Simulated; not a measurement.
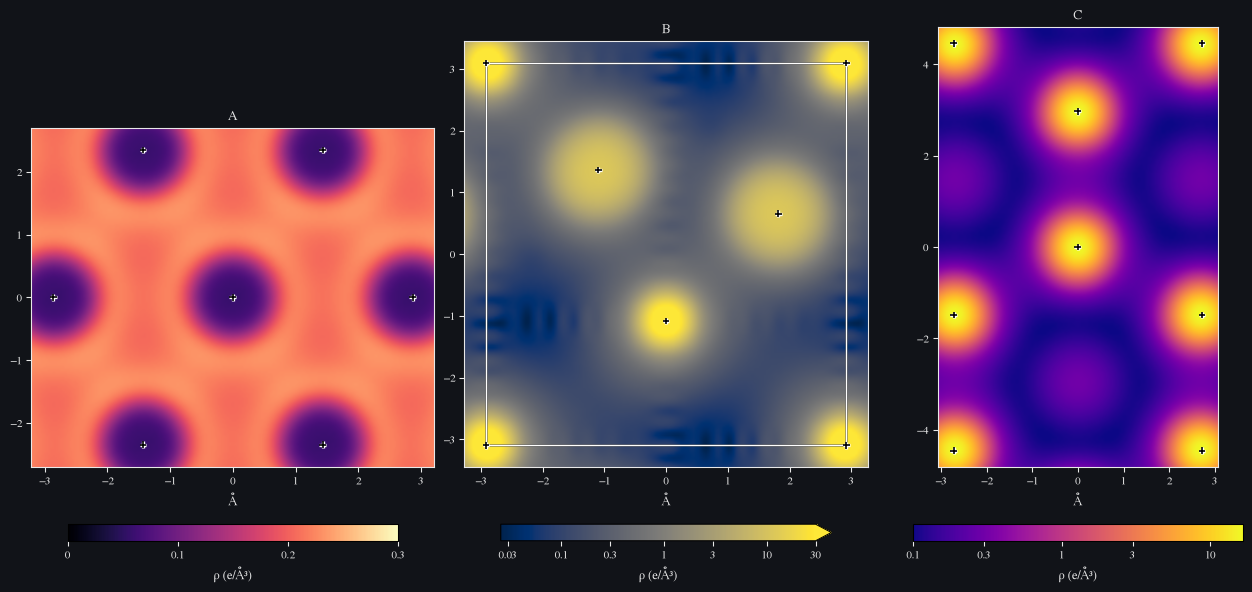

The valence pseudo-density of 3 systems, each on a plane through atoms (crosses mark nuclei in the plane).

Method: DFT r2SCAN, scalar-relativistic, plane waves, PAW.

System 1: CoSn2, the (110) plane of the conventional cell. Space group I4/mcm; started from the database_140 prototype, which need not be the ambient phase; the program warned that a starting moment wasn't kept; spin-polarised, but the moments vanished.

```
Co Sn
1.0
     6.30596    0.00000    0.00000
     0.00000    6.30596    0.00000
     0.00000    0.00000    5.43645
Co Sn
4 8
Direct
  0.00000 0.00000 0.25000
  0.50000 0.50000 0.75000
  0.00000 0.00000 0.75000
  0.50000 0.50000 0.25000
  0.16665 0.66665 0.00000
  0.66665 0.16665 0.50000
  0.33335 0.16665 0.00000
  0.83335 0.66665 0.50000
  0.83335 0.33335 0.00000
  0.33335 0.83335 0.50000
  0.16665 0.33335 0.50000
  0.66665 0.83335 0.00000
```

System 2: Al, the (101̄) plane of the conventional cell. Space group I4/mmm; changed on purpose from its base cell (strain +0.000 along x and y, -0.080 along z, atoms carried along); computed pressure about 5 GPa in this cell; computed without spin polarisation.

System 3: GePt, the (010) plane of the conventional cell. Space group Pnma; computed pressure about −5 GPa in this cell.

```
Ge Pt
1.0
     5.82882    0.00000    0.00000
     0.00000    3.74384    0.00000
     0.00000    0.00000    6.18917
Ge Pt
4 4
Cartesian
  1.0883 0.9360 3.6360
  1.8261 2.8079 0.5414
  4.0027 0.9360 5.6477
  4.7405 2.8079 2.5532
  5.8179 0.9360 1.1944
  2.9253 2.8079 4.2890
  2.9035 0.9360 1.9002
  0.0109 2.8079 4.9948
```

Match each panel to its system.

Answer. Panel A is system 2, Al: the plane holds Al. Al–Al (2.75 Å): ρ is about 0.23 e/Å³ halfway. Panel B is system 3, GePt: the plane holds Ge and Pt. Ge–Pt (2.51 Å): the density is about 0.51 e/Å³ at the midpoint. Panel C is system 1, CoSn2: the plane holds Sn. Sn–Sn (2.97 Å): the density is about 0.3 e/Å³ at the midpoint.

Wall time of the runs: r2SCAN single point (2 runs), 11 s to 4.8 min each on 1 to 2 threads; r2SCAN cell relaxation (6 atoms), 22 min on one thread. They ran on Arm Neoverse V1 or Arm Neoverse V2. Launch command of the longest: `dft run input.yaml --threads 1 --pin off --max-ram 3072MiB --backend cpu --events-out ev --progress --plain --runs-dir out`. This isn't a like-for-like benchmark. The hosts were shared with other jobs. The program was a development build.
